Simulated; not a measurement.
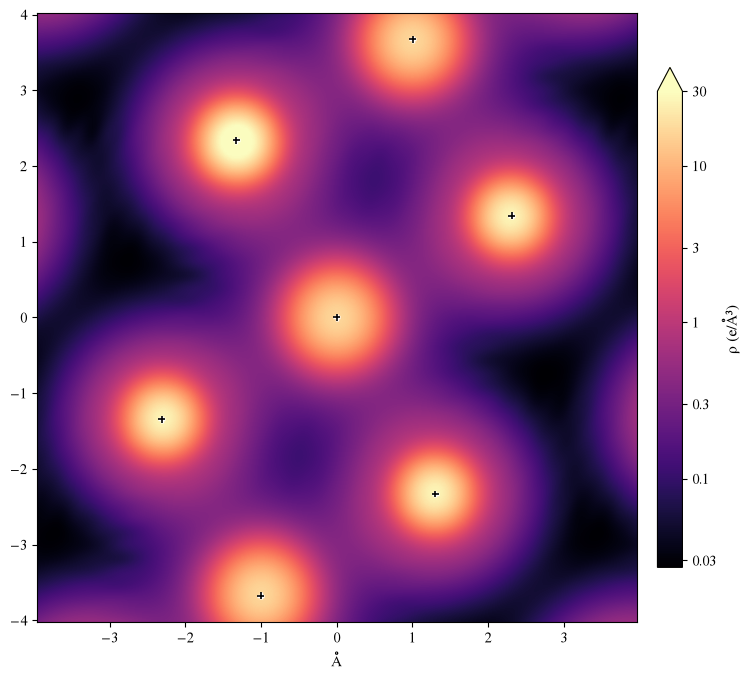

The valence charge density (pseudo) on a plane through atoms (crosses mark nuclei in the plane).

Theory: DFT PBEsol, scalar-relativistic, plane waves, PAW.

Candidates:
A. WSe₂, a = 5.67 Å, b = 3.27 Å, c = 29.18 Å, α = 90.00°, β = 90.00°, γ = 90.00°. Space group Cm; a structure from a database of computed crystals, not necessarily the ambient phase; changed on purpose from its base cell (all W atoms moved +0.075 Å, as atom 1 towards its neighbour atom 4 (Se) at 2.524 A); not relaxed (largest force 1.8 eV/Å).
B. SnSe₂, a = 7.22 Å, b = 7.22 Å, c = 7.62 Å, α = 105.29°, β = 105.29°, γ = 116.32°. Space group P1; changed on purpose from its base cell (atom 5 (Se) moved -0.200 A towards its neighbour atom 1 (Sn) at 2.682 A); not relaxed (largest force 0.7 eV/Å).
C. Co₂Ge, a = 3.95 Å, b = 3.95 Å, c = 4.93 Å, α = 90.00°, β = 90.00°, γ = 120.00°. Space group P6₃/mmc; a cell that goes back to a database of computed crystals (as listed there, or changed since), not necessarily the ambient phase; computed without spin polarisation.

**Which candidate gave the map?**

Candidate B: SnSe₂ on the (101̄) plane of the conventional cell, which holds Sn and Se. Sn–Se (2.68 Å): the density is about 0.41 e/Å³ at the midpoint.

Wall time of the runs: PBEsol single point (2 runs, 9 to 12 atoms), 61 s to 4.2 min each on 2 threads of Arm Neoverse V2; PBEsol cell relaxation (6 atoms), 2.8 min on one thread of Arm Neoverse N1. This isn't a like-for-like benchmark. The hosts were shared, and the program was a development build.
